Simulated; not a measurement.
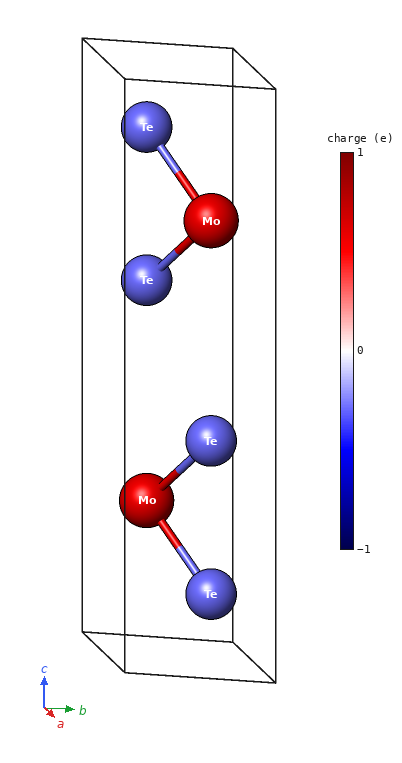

This ball-and-stick model is shown slightly off an axis. The wireframe shows the simulation cell. The atoms of this Te$_{2}$Mo cell are coloured by their Bader charge.

The numbers come from DFT, PAW plane waves, PBE, using a kinetic-energy cutoff of 420 eV, Brillouin-zone sampling on a 12×12×2 mesh, Fermi-Dirac smearing of 0.1 eV, no spin polarisation.

Question: Who donates electrons here and who accepts them?

Answer: Most positive: Mo; most negative: Te. Charges: about Te -0.3 e; Mo +0.6 e.

Where the cell comes from: a structure as deposited in the Crystallography Open Database, scaled to 97.2 % of the listed volume. No relaxation was applied. It was the input of a calculation with the program.

At this level of theory the cell isn't at rest (compressed, at 6 GPa), so its distances can differ from those at equilibrium, the more so the softer the solid.

Run time: the run behind this (6 atoms in its input) took 76 s of wall time on one thread of Arm Neoverse V1, with a peak memory of 0.62 GiB. The host was shared, and the program was a development build.
